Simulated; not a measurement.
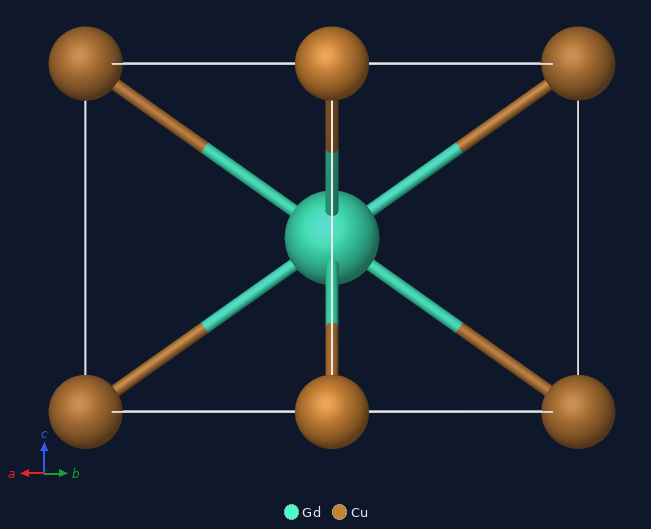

Ball-and-stick representation of a periodic structure, projected along [110]. The parallelepiped is the conventional unit cell.

The lattice constants are a = 3.485 Å, b = 3.485 Å, c = 3.485 Å, α = 90.00°, β = 90.00°, γ = 90.00°.

The composition is GdCu.

What are the neighbours of Gd?

Answer. Each Gd has eight Cu in a cubic arrangement at about 3.0 Å.

What is the topology of the bonding, in broad terms?

Answer. The bonds build a three-dimensional framework.

It goes back to a structure listed in the Materials Project. Earlier steps of the study may have refined or changed the cell and positions. It was run through an electronic-structure code as a DFT input.

Cost: the PBE single point behind this (2 atoms in its input) took 3.4 s of wall time on one thread of AMD EPYC 7R43 (Zen 3), with a peak memory of 0.38 GiB. The host was shared, so the time is rough. The program was a development build.
